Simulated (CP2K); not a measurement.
## Run report: CdTe, single-point calculation

The run: single-point calculation of CdTe (4 atoms in the cell). Method and program: with the settings of its input (CP2K 2026.2).

The structure derives from a Materials Project entry. The geometry comes from this level: r2SCAN.

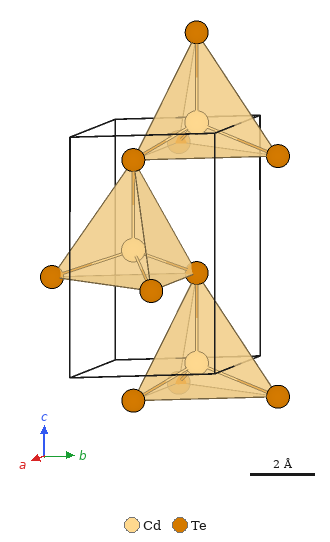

The structure (polyhedral view of the cell of the calculation, seen slightly off an axis; polyhedra are completed across the faces of the cell).

## The input
```
&GLOBAL
 PROJECT run
 RUN_TYPE ENERGY_FORCE
 PRINT_LEVEL LOW
&END GLOBAL
&FORCE_EVAL
 METHOD QS
 STRESS_TENSOR ANALYTICAL
 &DFT
  BASIS_SET_FILE_NAME BASIS_MOLOPT
  POTENTIAL_FILE_NAME GTH_POTENTIALS
  &QS
   EXTRAPOLATION USE_GUESS
  &END QS
  &MGRID
   CUTOFF 350
   REL_CUTOFF 50
  &END MGRID
  &XC
   &XC_FUNCTIONAL PBE
   &END XC_FUNCTIONAL
  &END XC
  &KPOINTS
   SCHEME MONKHORST-PACK 5 5 3
   SYMMETRY F
   FULL_GRID F
  &END KPOINTS
  &SCF
   ADDED_MOS 10
   EPS_SCF 1e-6
   MAX_SCF 80
   &DIAGONALIZATION
   &END DIAGONALIZATION
   &MIXING
    METHOD BROYDEN_MIXING
    ALPHA 0.3
   &END MIXING
   &SMEAR
    METHOD FERMI_DIRAC
    ELECTRONIC_TEMPERATURE [K] 232
   &END SMEAR
   &PRINT
    &ITERATION_INFO
    &END ITERATION_INFO
   &END PRINT
  &END SCF
  &PRINT
   &BAND_STRUCTURE
    FILE_NAME bands.bs
    ADDED_MOS 6
    &KPOINT_SET
     UNITS B_VECTOR
     SPECIAL_POINT 0.00000000 0.00000000 0.00000000
     NPOINTS 0
    &END KPOINT_SET
    &KPOINT_SET
     UNITS B_VECTOR
     SPECIAL_POINT 0.50000000 0.00000000 0.00000000
     NPOINTS 0
    &END KPOINT_SET
    &KPOINT_SET
     UNITS B_VECTOR
     SPECIAL_POINT 0.33333333 0.33333333 0.00000000
     NPOINTS 0
    &END KPOINT_SET
    &KPOINT_SET
     UNITS B_VECTOR
     SPECIAL_POINT 0.00000000 0.00000000 0.50000000
     NPOINTS 0
    &END KPOINT_SET
    &KPOINT_SET
     UNITS B_VECTOR
     SPECIAL_POINT 0.50000000 0.00000000 0.50000000
     NPOINTS 0
    &END KPOINT_SET
    &KPOINT_SET
     UNITS B_VECTOR
     SPECIAL_POINT 0.33333333 0.33333333 0.50000000
     NPOINTS 0
    &END KPOINT_SET
   &END BAND_STRUCTURE
  &END PRINT
 &END DFT
 &SUBSYS
  &CELL
   A 4.63408653 0.00000000 0.00000000
   B -2.31704327 4.01323666 0.00000000
   C 0.00000000 -0.00000000 7.59629684
  &END CELL
  &COORD
   SCALED
   Cd 0.33333333 0.66666667 0.00026583
   Cd 0.66666667 0.33333333 0.50026583
   Te 0.33333333 0.66666667 0.37473417
   Te 0.66666667 0.33333333 0.87473417
  &END COORD
  &KIND Cd
   BASIS_SET TZVP-MOLOPT-SR-GTH
   POTENTIAL GTH-PBE
  &END KIND
  &KIND Te
   BASIS_SET TZVP-MOLOPT-SR-GTH
   POTENTIAL GTH-PBE
  &END KIND
 &END SUBSYS
 &PRINT
  &STRESS_TENSOR
  &END STRESS_TENSOR
  &FORCES
  &END FORCES
 &END PRINT
&END FORCE_EVAL
```

Launched with:
```bash
cp2k.psmp -i run.inp
```

## What the program printed
```
q5y_zu

 CP2K| version string:                                       CP2K version 2026.2
 CP2K|            td4 dftd4_v4_2 s_dftd3 mctc-lib tblite sirius libvori libbqb l
 CP2K|            libvdwxc hdf5 trexio greenx
 CP2K| Input file name                                                   run.inp

 GLOBAL| Force Environment number                                              1
 GLOBAL| Cholesky decomposition library                                ScaLAPACK
 GLOBAL| Direct generalized diagonalization requested                          F
 GLOBAL| Matrix multiplication library                                 ScaLAPACK

 GENERATE|  Preliminary Number of Bonds generated:                             0
 GENERATE|  Achieved consistency in connectivity generation.

 *******************************************************************************
 *   ___                                                                       *
 *  /   \                                                                      *
 * [ABORT]                                                                     *
 *  \___/    The requested basis set <TZVP-MOLOPT-SR-GTH> for element <Cd> was *
 *    |               not found in the basis set files <BASIS_MOLOPT>          *
 *  O/|                                                                        *
 * /| |                                                                        *
 *******************************************************************************

 ===== Routine Calling Stack =====

            3 read_qs_kind
            2 create_qs_kind_set
            1 CP2K
```

## What the run reported

| quantity | value |
| --- | --- |
| outcome | refused by the program |
| space group (tolerance 0.01 Å) | P6₃mc (186) |
| hardware | 2 threads of INTEL XEON PLATINUM @ 2.30GHz (Emerald Rapids), 24 GiB of memory available, shared host |

## What went wrong

Some settings of this run were drawn to be unusual or wrong. The program refused the input.

Timing: the CP2K run behind this (4 atoms in its input) lasted 0.79 s of wall time on 2 threads of Intel Xeon Platinum 8581C (Emerald Rapids). The machine was shared with other jobs.
